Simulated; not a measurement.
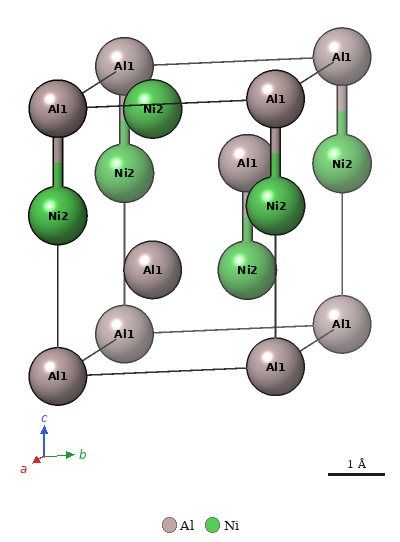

Figure 1. The structure as given in the input (ball-and-stick view of the cell 3 times as large as that of the calculation, set on its symmetry axes, seen slightly off an axis; bonded neighbours outside the cell are drawn too; atoms are numbered from 1 in the order of the input). An atom can appear more than once, as a periodic image.

**Two runs on AlNi**

System: AlNi (2 atoms in the cell).
Method of the first run: DFT PBEsol, scalar-relativistic, plane waves, PAW, no spin polarisation.

The structure derives from an entry of the Crystallography Open Database. Text and figures count atoms from 1; the logs count them from 0 in places.

Input, the first run:
```yaml
crystal:
  lattice:
    - [2.8621655516, 0.0, 0.0]
    - [0.0, 2.8621655516, 0.0]
    - [0.0, 0.0, 2.8621655516]
  atoms:
    - { symbol: Al, position: [0.0, 0.0, 0.0] }
    - { symbol: Ni, position: [0.6008589927, 0.6008589927, 0.6008589927] }
basis:
  ecutwfc: 420
kpoints:
  mp_grid: { grid: [20, 20, 20] }
hamiltonian:
  xc: pbesol
scf:
  occupations: { method: gaussian, width: 0.15 }
output:
  forces: true
  stress: true
  eigenvalues: true
```

Launched with:
```bash
dft run input.yaml --threads 1 --pin off --max-ram 2560MiB --backend cpu --events-out ev --progress --plain --runs-dir out
```

Hardware: 1 thread of Intel Xeon @ 2.50GHz (Skylake/Cascade Lake), 189 GiB of memory available, shared host.

Output, shortened to warnings, some set-up lines, iterations and results (the first run):
```
Basis set: ecut = 420 eV, 461 PW (Γ), exchange–correlation on 40×40×40 points (8 copies of the dense FFT grid, shifted against one another)
Symmetry: 6 space group operations
k-points: 781 of 8000 (time reversal used)
Initial density: superposition of atomic densities (neutral atoms: chi_scale 0, normalization atom), corrected by the library's trained network
[...]
SCF iter   1: F=—  HF=-6329.853347 eV  |F-HF|=—  |Δ(HF+E_count)|=         —  Δρ=1.45e-2  dr2=2.65e-2  ethr=1.77e-3  ⟨swp⟩=4.6  Hψ=53030  notcnv=0
SCF iter   2: F=—  HF=-6329.849711 eV  |F-HF|=—  |Δ(HF+E_count)|=   3.64e-3  Δρ=4.43e-3  dr2=2.66e-3  ethr=1.26e-4  ⟨swp⟩=1.4  Hψ=18272  notcnv=0  defer=13
SCF iter   3: F=—  HF=-6329.849410 eV  |F-HF|=—  |Δ(HF+E_count)|=   3.01e-4  Δρ=7.11e-4  dr2=6.73e-5  ethr=1.27e-5  ⟨swp⟩=1.0  Hψ=11573  notcnv=0  defer=22
SCF iter   4: F=—  HF=-6329.849376 eV  |F-HF|=—  |Δ(HF+E_count)|=   3.39e-5  Δρ=5.45e-5  dr2=2.90e-7  ethr=3.20e-7  ⟨swp⟩=1.8  Hψ=15463  notcnv=0  defer=23
SCF iter   5: F=-6329.849376 eV  HF=-6329.849376 eV  |F-HF|=1.40e-8  |Δ(HF+E_count)|=   1.68e-7  Δρ=1.30e-5  dr2=2.85e-8  ethr=1.38e-9  ⟨swp⟩=2.2  Hψ=18052  notcnv=0  defer=23
SCF iter   6: F=-6329.849376 eV  HF=-6329.849376 eV  |F-HF|=1.25e-10  |Δ(HF+E_count)|=   1.83e-9  Δρ=1.47e-6  dr2=3.14e-10  ethr=1.36e-10  ⟨swp⟩=3.7  Hψ=45036  notcnv=0
SCF 1 converged in 6 iterations: F = -6329.849376 eV  dr2 = 3.14e-10
SCF converged after 6 iterations
Free energy (F): -6329.849376 eV
Harris-Foulkes:  -6329.849376 eV  (|F-HF|=1.25e-10)
Internal energy: -6329.840695 eV  (E = F + TS)
E sigma→0 (E₀):  -6329.845036 eV
Entropy (-TS):   -0.008681 eV (-4.341 meV/atom)
Fermi energy:    14.101956 eV
--- Per-component energies (eV) ---
  E_band       = -335.253955
  E_kinetic    = 315.053031
  E_local      = -4454.371852  (includes V_loc(G=0)·N_el)
  E_nonlocal   = 651.168057
  E_hartree    = 1915.122643
  E_xc         = -126.511275
  E_vxc        = -141.864688  (∫ρ·V_xc dr)
  E_paw        = -2054.421796  (= ΣΔE_a)
  E_vpaw       = -535.484217  (= ΣTr[D̂ρ^β])
  E_aug_tail   = 0.000392  (compensation charges beyond the density's cutoff)
  E_ewald      = -2576.096324
  E_core_change = 0.216428  (= ΣΔE_core)
  E_smearing   = -0.008681  (= −TS)
  E_closure    = 0.000000  (closes the sum)
  Σ components = -6329.849376   (vs F -6329.849376, Δ=0.00e0)
--- Forces (eV/Å), atoms counted from 1 ---
  atom   1  Al     2.96634552     2.96634552     2.96634552
  atom   2  Ni    -2.96633957    -2.96633957    -2.96633957
  max |Σ_I F_I| component: 5.95e-6 eV/Å
--- Stress (GPa, compression-positive) ---
       19.355943      15.329324      15.329324
       15.329324      19.355943      15.329324
       15.329324      15.329324      19.355943
  P = ⅓ Tr σ = 19.3559 GPa (193.559 kbar)
```

For the second run the input was changed thus:
```diff
-    - { symbol: Ni, position: [0.6008589927, 0.6008589927, 0.6008589927] }
+    - { symbol: Ni, position: [0.4873926259, 0.4873926259, 0.4873926259] }
```

Predict how the results change.

With the same functional and potentials, the second run lies 503.1 meV per atom lower. The pressure goes from 19.36 to 0.30 GPa. The largest force goes from 5.138 to 0.392 eV/Å. The number of SCF iterations is the same.

Output, shortened to warnings, some set-up lines, iterations and results (the second run):
```
Basis set: ecut = 420 eV, 461 PW (Γ), exchange–correlation on 40×40×40 points (8 copies of the dense FFT grid, shifted against one another)
Symmetry: 6 space group operations
k-points: 781 of 8000 (time reversal used)
Initial density: superposition of atomic densities (neutral atoms: chi_scale 0, normalization atom), corrected by the library's trained network
[...]
SCF iter   1: F=—  HF=-6330.862337 eV  |F-HF|=—  |Δ(HF+E_count)|=         —  Δρ=1.91e-2  dr2=4.99e-2  ethr=1.77e-3  ⟨swp⟩=4.4  Hψ=52526  notcnv=0
SCF iter   2: F=—  HF=-6330.856279 eV  |F-HF|=—  |Δ(HF+E_count)|=   6.06e-3  Δρ=6.56e-3  dr2=6.71e-3  ethr=2.38e-4  ⟨swp⟩=1.7  Hψ=18958  notcnv=0  defer=40
SCF iter   3: F=—  HF=-6330.855520 eV  |F-HF|=—  |Δ(HF+E_count)|=   7.58e-4  Δρ=1.00e-3  dr2=1.70e-4  ethr=3.19e-5  ⟨swp⟩=1.0  Hψ=11507  notcnv=0  defer=52
SCF iter   4: F=—  HF=-6330.855498 eV  |F-HF|=—  |Δ(HF+E_count)|=   2.20e-5  Δρ=7.13e-5  dr2=3.77e-7  ethr=8.08e-7  ⟨swp⟩=1.3  Hψ=12436  notcnv=0  defer=52
SCF iter   5: F=—  HF=-6330.855498 eV  |F-HF|=—  |Δ(HF+E_count)|=   9.63e-7  Δρ=1.62e-5  dr2=5.81e-8  ethr=1.80e-9  ⟨swp⟩=2.0  Hψ=19307  notcnv=0  defer=52
SCF iter   6: F=-6330.855498 eV  HF=-6330.855498 eV  |F-HF|=2.04e-10  |Δ(HF+E_count)|=   1.08e-8  Δρ=2.24e-6  dr2=7.70e-10  ethr=2.76e-10  ⟨swp⟩=3.5  Hψ=44059  notcnv=0
SCF 1 converged in 6 iterations: F = -6330.855498 eV  dr2 = 7.70e-10
SCF converged after 6 iterations
Free energy (F): -6330.855498 eV
Harris-Foulkes:  -6330.855498 eV  (|F-HF|=2.04e-10)
Internal energy: -6330.845685 eV  (E = F + TS)
E sigma→0 (E₀):  -6330.850591 eV
Entropy (-TS):   -0.009813 eV (-4.906 meV/atom)
Fermi energy:    14.186512 eV
--- Per-component energies (eV) ---
  E_band       = -331.639348
  E_kinetic    = 312.181177
  E_local      = -4419.324567  (includes V_loc(G=0)·N_el)
  E_nonlocal   = 648.700916
  E_hartree    = 1900.396386
  E_xc         = -125.926954
  E_vxc        = -141.166322  (∫ρ·V_xc dr)
  E_paw        = -2052.784699  (= ΣΔE_a)
  E_vpaw       = -532.821775  (= ΣTr[D̂ρ^β])
  E_aug_tail   = 0.000390  (compensation charges beyond the density's cutoff)
  E_ewald      = -2594.304763
  E_core_change = 0.216428  (= ΣΔE_core)
  E_smearing   = -0.009813  (= −TS)
  E_closure    = -0.000000  (closes the sum)
  Σ components = -6330.855498   (vs F -6330.855498, Δ=0.00e0)
--- Forces (eV/Å), atoms counted from 1 ---
  atom   1  Al    -0.22605804    -0.22605804    -0.22605804
  atom   2  Ni     0.22606164     0.22606164     0.22606164
  max |Σ_I F_I| component: 3.60e-6 eV/Å
--- Stress (GPa, compression-positive) ---
        0.296021       0.199648       0.199648
        0.199648       0.296021       0.199648
        0.199648       0.199648       0.296021
  P = ⅓ Tr σ = 0.2960 GPa (2.960 kbar)
```

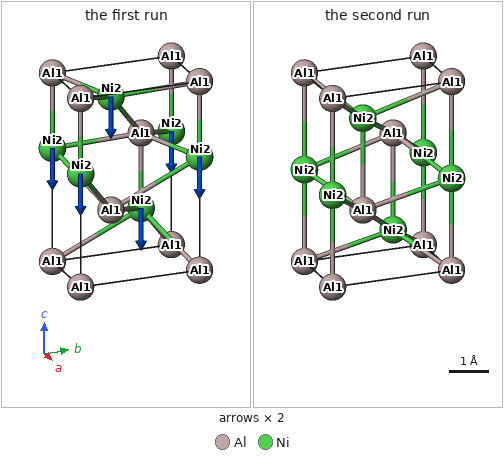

Figure 2. The two input geometries at one scale (ball-and-stick view of the cell 3 times as large as that of the calculation, set on its symmetry axes, seen slightly off an axis). The blue arrows on the first give the shifts of the atoms relative to the cell, magnified 2 times. Ni2 moves most: 0.56 Å. Al stays in place. The cell stays as it was. Among the contacts that change: Al1–Ni2 2.979 → 2.416 Å.

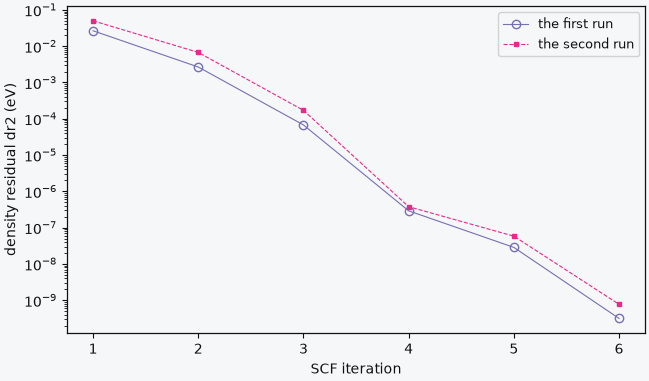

Figure 3. Convergence of the two runs: density residual dr2 against the SCF iteration. The first run takes 6 iterations in all, and the second run takes 6.

The two runs side by side:

| quantity | the first run | the second run |
| --- | --- | --- |
| outcome | converged | converged |
| free energy per atom (eV) | −3164.9247 | −3165.4277 |
| energy per atom, smearing taken to zero (eV) | −3164.9225 | −3165.4253 |
| gap on the mesh (eV) | 0.00 | 0.00 |
| pressure (GPa) | 19.36 | 0.30 |
| largest force (eV/Å) | 5.138 | 0.392 |
| SCF iterations | 6 | 6 |
| irreducible k-points | 781 | 781 |
| plane waves at Γ | 461 | 461 |
| wall time (shared host) | 51 s | 44 s |

For both runs: The run has no spin polarisation, so a magnetic state may lie lower. For the first run: The cell is under a pressure of 19.4 GPa at this level, so it is not at its volume of zero pressure.
